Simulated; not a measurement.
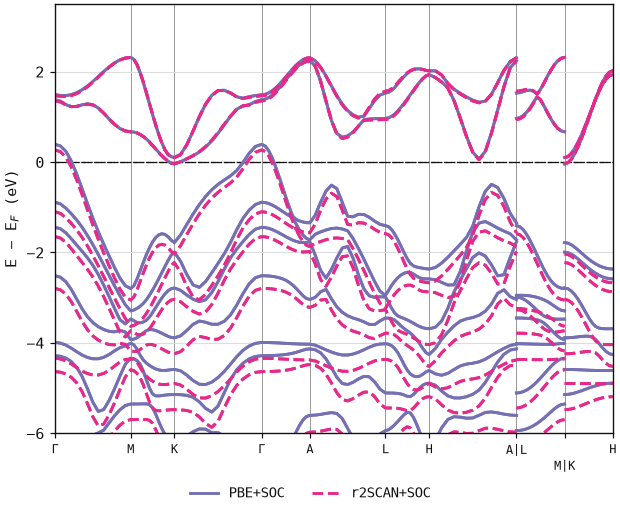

Band structures of CdI2-type PtSe₂, space group P-3m1 (No. 164), 3 atoms in the cell (a = 3.724 Å, c = 5.062 Å (hexagonal axes)), by two methods on the same cell. Each is counted from its own Fermi level.

What changes from one method to the other?

Both give a metal. Levels within 1 eV of the Fermi level differ by 0.04 eV on average and by 0.19 eV at most (between K and Γ). Filled levels 1 to 5 eV under it lie 0.28 eV higher on average in PBE+SOC than in r2SCAN+SOC.

Settings. PBE+SOC: built-in PAW, spin-orbit coupling, no magnetisation, 6×6×4 k mesh, 420 eV cutoff, Fermi-Dirac smearing of 0.05 eV. r2SCAN+SOC: built-in PAW, spin-orbit coupling, no magnetisation, 8×8×5 k mesh, 500 eV cutoff, Fermi-Dirac smearing of 0.05 eV.

The cell is at 5 GPa in r2SCAN+SOC and 7 GPa in PBE+SOC. r2SCAN+SOC: the bands overlap only a little at an even electron count, and semilocal functionals can close small gaps, so the real material need not be a metal. r2SCAN+SOC: the PAW data sets were made with another functional. PBE+SOC: the k mesh is thin for a metal, so its Fermi level is uncertain by some hundredths of an eV.

Wall time of the runs with 3 atoms in the input: PBE band structure with spin-orbit coupling, 45 s on 2 threads of Intel Xeon Platinum 8259CL (Skylake/Cascade Lake); r2SCAN band structure with spin-orbit coupling, 69 s on 2 threads of Intel Xeon at 2.6 GHz (Ice Lake). This isn't a like-for-like benchmark. The hosts were shared, and the program was a development build.
